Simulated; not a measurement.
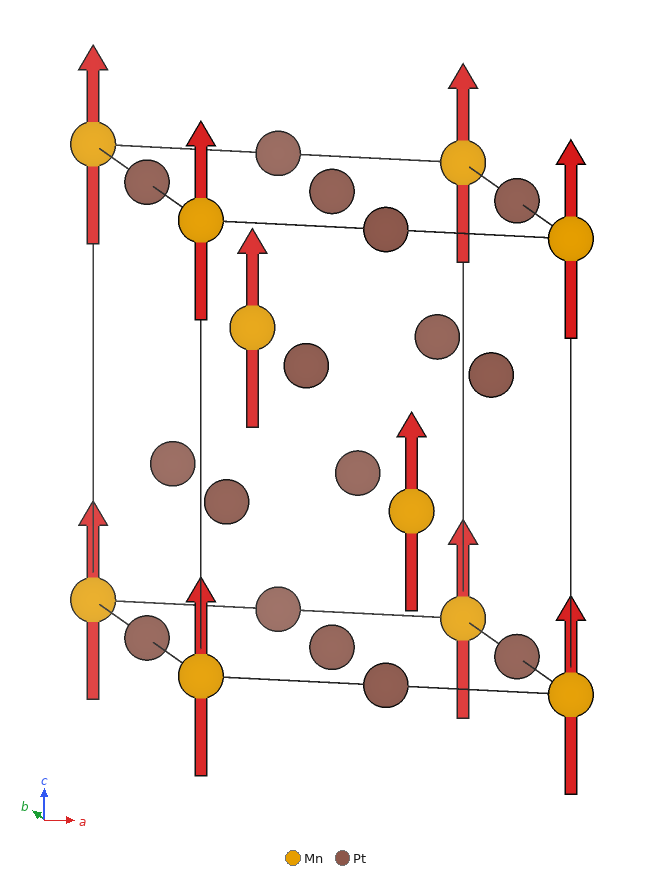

Structure drawing (spheres-only), viewed slightly off an axis. Lines trace the edges of the simulation cell. Arrows are the site magnetic moments above 0.25 μB; longer means larger, and red and blue are up and down (without spin-orbit coupling the axis itself is arbitrary).

This is the state reached for MnPt$_{3}$. The calculation used an electronic-structure code, DFT PBE, scalar-relativistic, plane waves, PAW, with an energy cutoff of 420 eV, a 9×9×12 grid in reciprocal space, Gaussian smearing of 0.1 eV, collinear spins.

Q: Read the magnetic state from the picture.

A: Ferromagnetic (within this cell). Site moments: 3 Mn +3.8 μB. The net spin moment of the whole cell is 12.9 μB, including what lies between the atoms and on sites without an arrow.

The structure was taken from a structure as deposited in the Crystallography Open Database. Earlier steps of the study, as a rule a relaxation of our own, may have changed the cell and positions, so they can lie some per cent off the listed ones. It went into a calculation with the program.

Time and hardware: a run of the PBE single point behind this (12 atoms in its input) needed 5.6 min on 4 threads of AMD EPYC (Zen 3), with a peak memory of 3.6 GiB. The host was shared with other jobs. The program was a development build.
